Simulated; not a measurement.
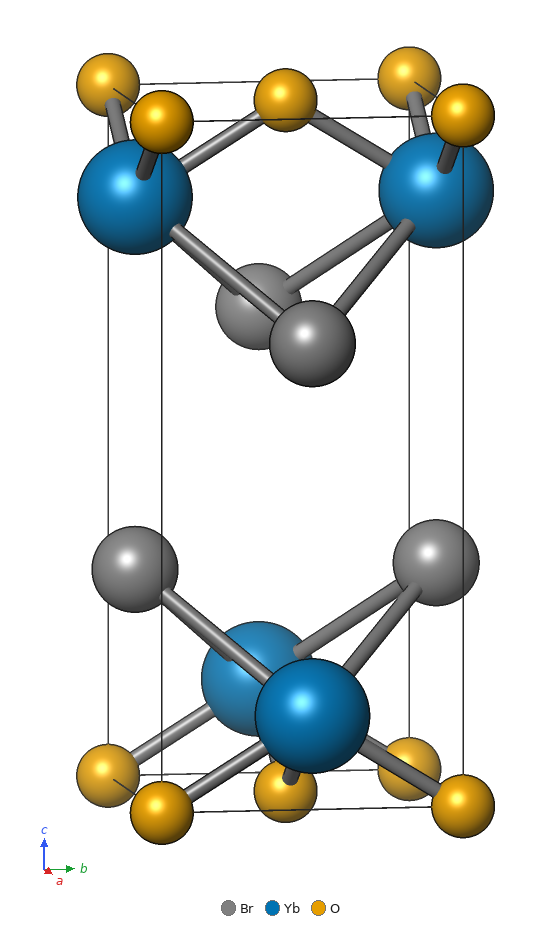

The figure gives a ball-and-stick picture of the atoms, viewed slightly off an axis. The wireframe shows the simulation cell.

The calculation used an electronic-structure code, DFT, PAW plane waves, PBEsol, with a cutoff energy of 420 eV, a 5×5×3 k-point grid, Fermi-Dirac smearing of 0.024 eV, spinor wavefunctions. The state is ferromagnetic.

Give the Bader charge of each element.

Answer. Yb +1.92 e; Br -0.70 e; O -1.23 e.

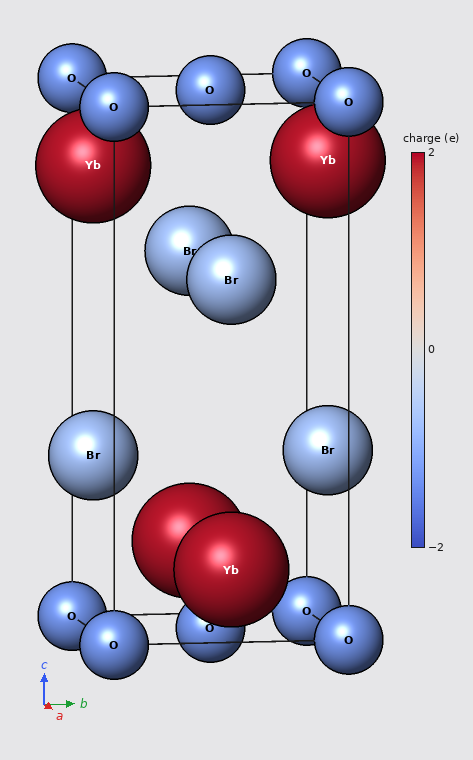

The atoms coloured by those charges.

Its origin is a structure as deposited in the Crystallography Open Database, scaled to 101.9 % of the listed volume. Relaxation method: DFT, PAW plane waves, PBEsol.

The run behind this (6 atoms in its input) took 7.4 min (wall time) on 2 threads (processor not recorded). The program was a development build.
